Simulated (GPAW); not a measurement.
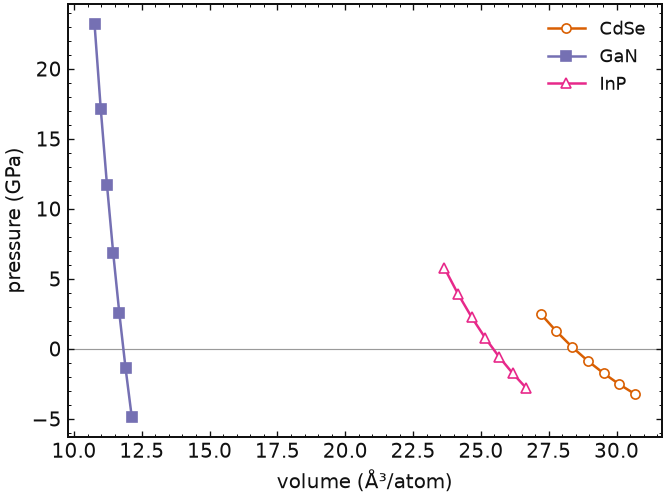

Computed with GPAW 26.7.0: PAW DFT in plane waves, on a grid or in atomic orbitals, no spin polarisation; energies at scaled volumes of the given cell, shape and fractions fixed, counted from the fit's minimum, third-order Birch-Murnaghan fit. Level: PBE with D4.

- occupations: Fermi–Dirac
- smearing width: 0.05 eV
- potentials: GPAW PAW data sets (gpaw data 1.2.1)

Pressure against volume, with one curve for each compound, for CdSe, GaN and InP (all in space group F-43m (No. 216)).

Settings that differ: CdSe: wave cutoff 600 eV, k mesh 6×6×6; GaN: wave cutoff 800 eV, k mesh 10×10×10; InP: wave cutoff 600 eV, k mesh 6×6×6.

The fitted equilibrium volumes, smallest first, are GaN 11.854, InP 25.465, CdSe 28.443 Å³/atom. The fitted bulk moduli, smallest first, are CdSe 50.8, InP 66.4, GaN 195.8 GPa. For CdSe, the pressure falls from 2.50 GPa at volume 27.21 Å³/atom to −3.23 GPa at 30.68 Å³/atom, and changes sign near 28.44 Å³/atom. For GaN, the pressure falls from 23.22 GPa at volume 10.76 Å³/atom to −4.87 GPa at 12.13 Å³/atom, and changes sign near 11.82 Å³/atom. For InP, the pressure falls from 5.77 GPa at volume 23.66 Å³/atom to −2.81 GPa at 26.68 Å³/atom, and changes sign near 25.45 Å³/atom.

Cost: 3 timed runs behind this (PBE+D4 equation of state; inputs of 2 atoms) needed 25 to 85 s of wall time each, on one thread of various AMD EPYC, Arm Neoverse and Intel Xeon processors. The hosts were shared with other jobs, which can slow a run.
